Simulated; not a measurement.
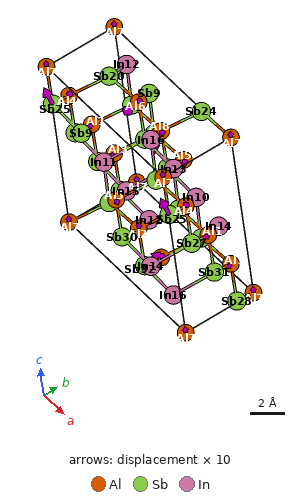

A relaxation of a defect cell of composition Al8In7Sb17. The starting structure is drawn; purple arrows show the displacements, 10 times their true length.

Style: ball-and-stick. Shown: the cell of the calculation, slightly off an axis.

Case: Sb on a In site (c), charge +0, atoms relaxed at the host's cell.

All numbers below come from DFT PBE, scalar-relativistic, plane waves, PAW. (plane-wave cutoff 420 eV; k-point mesh 3 × 3 × 3; occupations gaussian; smearing width 0.02 eV; no spin polarisation; atoms relaxed in a fixed cell; force threshold 0.025 eV/Å; at most 45 steps)

Atoms of which element are displaced furthest, and by how much?

Answer. Antimony: up to 0.13 Å, against 0.04 Å for aluminium.

Describe the change and its energy.

Answer. The largest moves, 0.13 Å, are those of Sb atoms. Largest moves by element: Sb 0.13 Å, Al 0.04 Å, In 0.01 Å. The cell doesn't change. Some distances before and after: Sb–Sb 2.848 → 2.976 Å, Al–Sb 2.717 → 2.701 Å, In–Sb 2.848 → 2.841 Å. Among the angles between lasting bonds that change: Sb–Sb–In 105.6° → 102.1°, Sb–In–Sb 105.6° → 102.7°, Al–Sb–Al 113.3° → 116.1°. After 3 geometry steps the energy has fallen by 0.218 eV per cell of the calculation. Largest force component: 0.6 eV/Å at the start, 0.011 eV/Å at the end. The run took 15 min on 4 threads of AMD EPYC (Zen 3) (shared host), peak memory 4.6 GiB.
